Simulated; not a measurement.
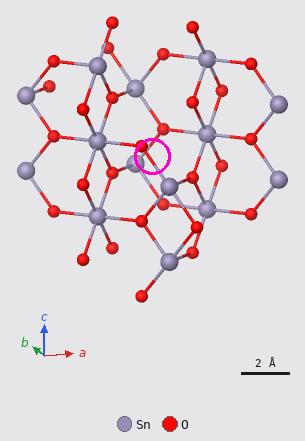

Perfect SnO2. The picture is a ball-and-stick view of the atoms within 6.0 Å of one point, in a slice 5.0 Å thick across the line of sight, seen slightly off an axis.

Level of theory: DFT PBE, scalar-relativistic, plane waves, PAW. Settings: plane-wave cutoff 420 eV; k-point mesh 2 × 2 × 2; occupations gaussian; smearing width 0.01 eV; mesh shifted by (0.5, 0.5, 0.5); collinear spin. The cell is small and the k-mesh coarse, so the numbers are rough. The axes drawn are those of the host's conventional cell.

An extra copper atom is put between the host's atoms (an interstitial) at the ringed place, in charge state 0. The supercell has 48 sites, and the atoms are relaxed at the host's cell.

> How do the neighbours respond?

The Cu atom starts with 4 O at 1.93 Å around its place and ends with 4 O at 2.04 Å. Of the host's atoms, a tin atom moves furthest from its site, by 0.15 Å. Relaxing the atoms from the host's sites lowers the energy by 1.10 eV. At a tolerance of 0.02 Å the relaxed supercell has space group I-4.

The relaxed defect, seen from the same direction:

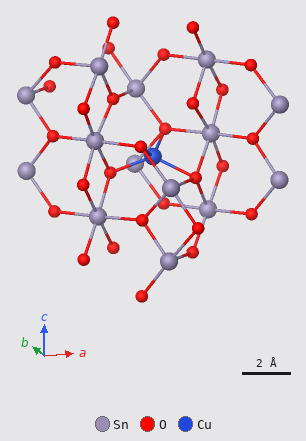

Wall-clock times, where recorded: PBE single point (48 atoms), 5.1 s on 4 threads of Intel Xeon 6975P-C (Granite Rapids); PBE relaxation (49 atoms), 13 min on 4 threads of AMD EPYC 7R43 (Zen 3). This isn't a like-for-like benchmark. The machines were shared, so the times are rough. The program was a development build.
